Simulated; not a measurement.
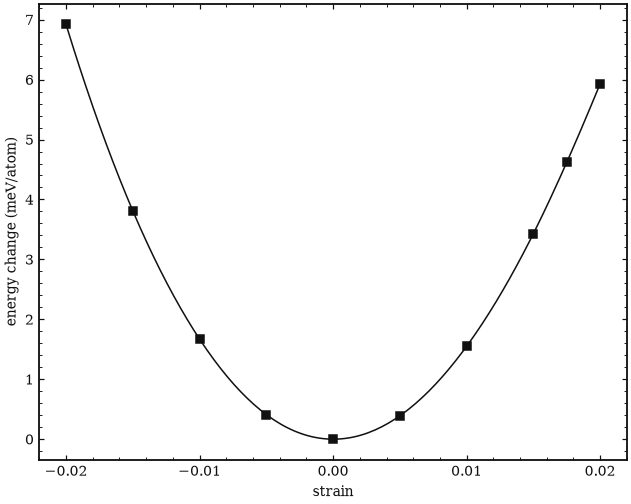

The plot gives the computed energy change against strain for SnO₂, space group I4_1/amd (No. 141).

Starting cell:
```xyz
6
Lattice="-1.9861 1.9861 5.0902 1.9861 -1.9861 5.0902 1.9861 1.9861 -5.0902" Properties=species:S:1:pos:R:3 pbc="T T T"
Sn    0.0000    1.9861    2.5451
Sn    0.0000    0.0000    0.0000
O     0.0000    0.0000    8.1137
O     0.0000    1.9861    4.6117
O     0.0000    0.0000    2.0666
O     0.0000    1.9861    0.4785
```

Calculation: homogeneous strain of a crystal along one Voigt pattern with engineering shear, fractional coordinates fixed, by plane-wave density functional theory with PAW datasets, free energies less that of the undisturbed cell, pressure positive in compression; scalar-relativistic. Level: LDA, no spin polarisation.

wave cutoff 420 eV; k mesh 10×10×10; occupations Gaussian; smearing width 0.05 eV; k shift (0, 0, 0) (mesh steps); start relaxed; strain pattern (0, 0, 1, 0, 0, 0) (xx yy zz yz xz xy with engineering shear).

From this curve and the settings, what does the calculation give for the tensile stress summed over the strain pattern, pressure and gap on the k mesh at the same points?

The tensile stress summed over the strain pattern rises from −8.6 GPa at strain −0.0200 to 6.8 GPa at 0.0200, and changes sign near 0.0000. The pressure falls from 4.619 GPa at strain −0.0200 to −3.891 GPa at 0.0200, and changes sign near −0.0001. The gap on the k mesh stays open and runs from 2.023 eV at strain −0.0200 to 1.444 eV at 0.0200.

```csv
strain,tensile stress summed over the strain pattern (GPa),pressure (GPa),gap on the k mesh (eV)
-0.0200,-8.6,4.619,2.023
-0.0150,-6.3,3.383,1.949
-0.0100,-4.1,2.200,1.877
-0.0050,-2.0,1.068,1.806
0.0000,0.0,-0.014,1.735
0.0050,1.9,-1.049,1.662
0.0100,3.6,-2.040,1.588
0.0150,5.3,-2.986,1.515
0.0175,6.1,-3.444,1.480
0.0200,6.8,-3.891,1.444
```

Timing: 10 of the runs behind this (LDA single point; inputs of 6 atoms) took 9.3 to 13 s of wall time each (median 12 s), on one thread of virtual AMD Turin (Zen 5). Launch command: `dft run input.yaml --threads 1 --pin off --max-ram 2560MiB --backend cpu --events-out ev --progress --plain --runs-dir out`. The hosts were shared, and the program was a development build.
